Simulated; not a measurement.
System: Al4Ga4P8H (cell charge +1, with a compensating background) (cell with a defect).

Input

```
crystal:
  lattice:
    - [3.896075143, -3.896075143, 5.5019999376]
    - [-3.896075143, -3.896075143, -5.5019999376]
    - [3.896075143, 3.896075143, -5.5019999376]
  atoms:
    - { symbol: Al, position: [0.5, 1.0, 0.0] }
    - { symbol: Al, position: [0.0, 1.0, 0.5] }
    - { symbol: Al, position: [0.0, 0.5, 0.0] }
    - { symbol: Al, position: [0.5, 0.5, 0.5] }
    - { symbol: Ga, position: [0.5, 0.0, 0.5] }
    - { symbol: Ga, position: [0.0, 0.0, 0.0] }
    - { symbol: Ga, position: [0.0, 0.5, 0.5] }
    - { symbol: Ga, position: [0.5, 0.5, 0.0] }
    - { symbol: P, position: [0.75, 0.1244217226, 0.3744217226] }
    - { symbol: P, position: [0.25, 0.1244217226, 0.8744217226] }
    - { symbol: P, position: [0.25, 0.6244217226, 0.3744217226] }
    - { symbol: P, position: [0.75, 0.6244217226, 0.8744217226] }
    - { symbol: P, position: [0.75, 0.1255782774, 0.8755782774] }
    - { symbol: P, position: [0.25, 0.1255782774, 0.3755782774] }
    - { symbol: P, position: [0.25, 0.6255782774, 0.8755782774] }
    - { symbol: P, position: [0.75, 0.6255782774, 0.3755782774] }
    - { symbol: H, position: [-0.0047735288, 0.7627519538, 0.2214007789] }
total_charge: 1
basis:
  ecutwfc: 420
  xc_grid: 2
kpoints:
  mp_grid: { grid: [3, 3, 3], shift: [0.0, 0.0, 0.0] }
hamiltonian:
  xc: pbe
scf:
  occupations: { method: gaussian, width: 0.02 }
output:
  forces: true
  stress: false
  eigenvalues: true
  write_density: true
  write_potential: true
  elf: true
  volumetric_format: npy
relax:
  adjacent_minimum: "off"
  f_tol: 0.02
  max_steps: 60
```

Run with:

```sh
dft run input.yaml --threads 4 --pin off --max-ram 10240MiB --backend cpu --events-out ev --progress --plain --runs-dir out
```

The fields are those of the run's last geometry, not of the input's.

All numbers below come from an electronic-structure code, DFT PBE, scalar-relativistic, plane waves, PAW.

Question: What will maps of the valence pseudo-density and electron localisation function show?

Answer: Al–P (2.35 Å): ρ is about 0.53 e/Å³ halfway; the ELF peaks at about 0.95 between the atoms: a shared electron pair.
Ga–P (2.35 Å): ρ at the midpoint is about 0.55 e/Å³; the ELF peaks at about 0.90 in the valence shell of P, 0.8 Å from its nucleus, and is about 0.75 at the midpoint.

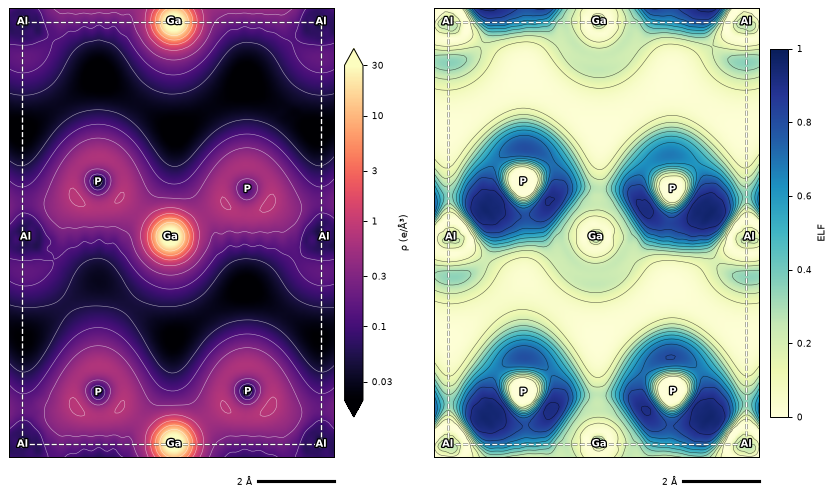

Computed valence pseudo-density and electron localisation function on the (011) plane of the calculation cell, in this order. 

In a PAW calculation such maps are meaningful between the atoms, not at the nuclei.

A run of the PBE relaxation behind this (17 atoms in its input) took 2.2 min (wall time) on 4 threads of AMD EPYC 7B13 (Zen 3), with a peak memory of 1 GiB. The host was shared, so the time is rough. The program was a development build.
